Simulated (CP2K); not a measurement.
**PbSe: 6 runs along one coordinate**

System: PbSe (Fm-3m, 2 atoms in the cell).
Method: Kohn-Sham DFT of a periodic cell, PBE, GTH-PBE with UZH-TZVP basis, no spin polarisation (CP2K 2026.2).

The 6 runs differ only in the geometry, by an even scaling of the cell at fixed fractional positions. The structure derives from an entry of the Crystallography Open Database.

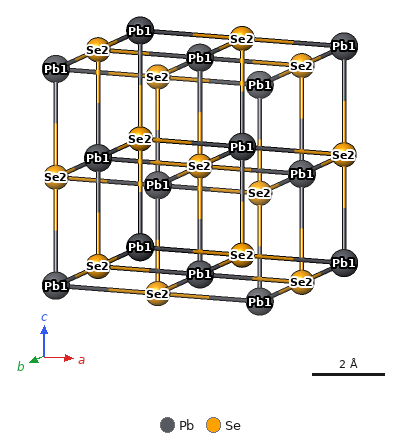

Figure 1. The structure of run 4 (ball-and-stick view of the cell 4 times as large as that of the calculation, set on its symmetry axes, seen at an oblique angle; atoms are numbered from 1 in the order of the input).

**Input of run 4**
```
&GLOBAL
  PROJECT pbse_eos
  RUN_TYPE ENERGY_FORCE
  PRINT_LEVEL LOW
&END GLOBAL
&FORCE_EVAL
  METHOD QS
  STRESS_TENSOR ANALYTICAL
  &DFT
    BASIS_SET_FILE_NAME BASIS_MOLOPT_UZH
    POTENTIAL_FILE_NAME POTENTIAL_UZH
    WFN_RESTART_FILE_NAME previous-RESTART.kp
    &MGRID
      CUTOFF 450
      REL_CUTOFF 60
      NGRIDS 4
    &END MGRID
    &QS
      METHOD GPW
      EPS_DEFAULT 1.0E-10
    &END QS
    &KPOINTS
      SCHEME MONKHORST-PACK 8 8 8
      GAMMA_CENTERED T
      SYMMETRY T
      SYMMETRY_BACKEND SPGLIB
    &END KPOINTS
    &SCF
      SCF_GUESS RESTART
      EPS_SCF 1.0E-6
      MAX_SCF 100
      ADDED_MOS 10
      CHOLESKY OFF
      EPS_EIGVAL 1.0E-7
      &DIAGONALIZATION ON
        ALGORITHM STANDARD
      &END DIAGONALIZATION
      &MIXING ON
        METHOD BROYDEN_MIXING
        ALPHA 0.4
        BETA 1.5
        NBUFFER 8
      &END MIXING
      &SMEAR ON
        METHOD FERMI_DIRAC
        ELECTRONIC_TEMPERATURE 580.23
      &END SMEAR
    &END SCF
    &XC
      &XC_FUNCTIONAL PBE
      &END XC_FUNCTIONAL
    &END XC
    &PRINT
      &KPOINTS ON
      &END KPOINTS
      &MULLIKEN ON
      &END MULLIKEN
      &MO ON
        ENERGIES T
        OCCUPATION_NUMBERS T
        &EACH
          QS_SCF 0
        &END EACH
        ADD_LAST NUMERIC
      &END MO
    &END PRINT
  &END DFT
  &SUBSYS
    &CELL
      ABC 4.3570785601 4.3570785600 4.3570785601
      ALPHA_BETA_GAMMA 60.0000000003 60.0000000009 60.0000000004
      PERIODIC XYZ
    &END CELL
    &COORD
      Pb  0.0000000000 0.0000000000 0.0000000000
      Se  4.3570785600 2.5155604795 1.7787698736
    &END COORD
    &KIND Pb
      BASIS_SET TZVP-MOLOPT-PBE-GTH-q4
      POTENTIAL GTH-PBE-q4
    &END KIND
    &KIND Se
      BASIS_SET TZVP-MOLOPT-PBE-GTH-q6
      POTENTIAL GTH-PBE-q6
    &END KIND
    &PRINT
      &ATOMIC_COORDINATES ON
      &END ATOMIC_COORDINATES
      &CELL ON
      &END CELL
    &END PRINT
  &END SUBSYS
  &PRINT
    &FORCES ON
    &END FORCES
    &STRESS_TENSOR ON
    &END STRESS_TENSOR
  &END PRINT
&END FORCE_EVAL
```

Command:
```bash
OMP_NUM_THREADS=1 cp2k.psmp -i pbse_eos.inp -o pbse_eos.out
```

Run 3 has the same physical settings and fractional positions; its lattice vectors (Å) are:
```
   4.299362    0.000000    0.000000
   2.149681    3.723357    0.000000
   2.149681    1.241119    3.510414
```

**Results, with one run withheld**

```tsv
run	volume per atom (Å³)	free energy per atom, from the lowest run given (meV)	pressure (GPa)	gap on the mesh (eV)
1	26.951	66.43	7.03	0.10
2	27.524	44.03	5.52	0.02
3	28.097	?	?	?
4	29.244	5.73	1.80	0.20
5	29.818	1.14	0.78	0.27
6	30.391	0.00	−0.13	0.33
```

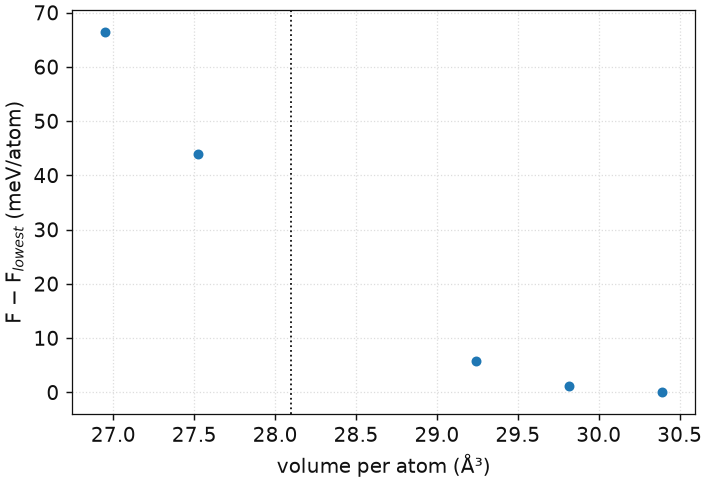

Figure 2. Free energy per atom of the runs given; the dotted line marks run 3.

What should run 3 give?

A cubic polynomial in V^(−2/3) (the Birch–Murnaghan form), fitted to the 5 runs given, misses them by under 0.01 meV per atom. With x = V^(−2/3) − 0.10659 Å⁻², it reads F = 12.979 + 7029.7 x + 9.5229e+05 x² + 8.0901e+05 x³ (meV per atom). At run 3 it gives 26.77 meV per atom, and the run itself gives 26.77. The slope of the fit gives a pressure −dF/dV of 4.16 GPa there, and the run prints 4.15 GPa. The fit has its minimum at 30.304 Å³ per atom, where V d²F/dV² gives 46.9 GPa: the bulk modulus at this level, since symmetry fixes the shape and the positions. The gap on the mesh lies between 0.02 eV (run 2) and 0.33 eV (run 6); run 3 has 0.06 eV. These are gaps of this functional on this mesh, which can miss the band edges; they aren't the measured gap.

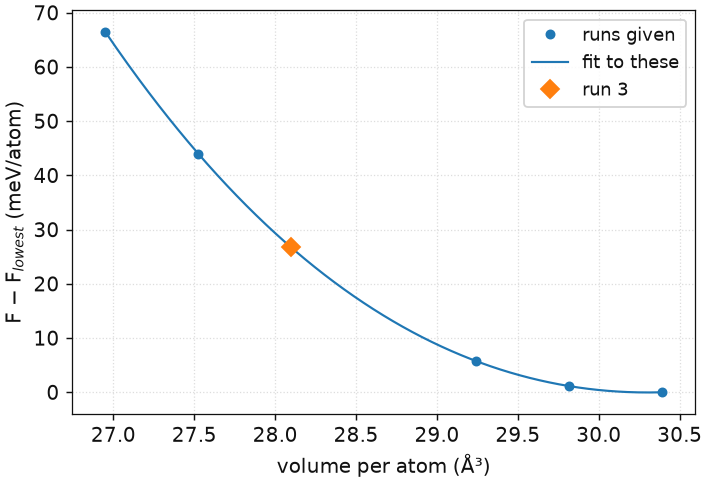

Figure 3. The fit and the withheld run.

**Some lines of the output (run 3)**
```
[...]
 CELL| Volume [angstrom^3]:                                            56.194923
 CELL_REF| Volume [angstrom^3]:                                        56.194923
                        Smear method:                                FERMI_DIRAC
  Step     Update method      Time    Convergence         Total energy    Change
  Fermi energy:                                                 0.16452382370944
  Total energy:                                               -13.00486727998505
  Total energy (extrapolated to T->0):                        -13.00484869725373
 MO| E(Fermi):            0.164524 a.u.          4.476921 eV
 MO| Band gap:            0.212480 a.u.          5.781882 eV
 MO| Band gap:            0.263673 a.u.          7.174914 eV
 MO| Band gap:            0.258636 a.u.          7.037855 eV
 MO| Band gap:            0.222550 a.u.          6.055895 eV
 MO| Band gap:            0.205973 a.u.          5.604824 eV
```

Notes: Spin–orbit coupling is left out, which matters for Pb.

Timing: 6 timed runs behind this (PBE single point; inputs of 2 atoms) needed 18 to 21 s of wall time each (median 19 s), on one thread of Arm Neoverse V1. The hosts were shared, so the times are rough.
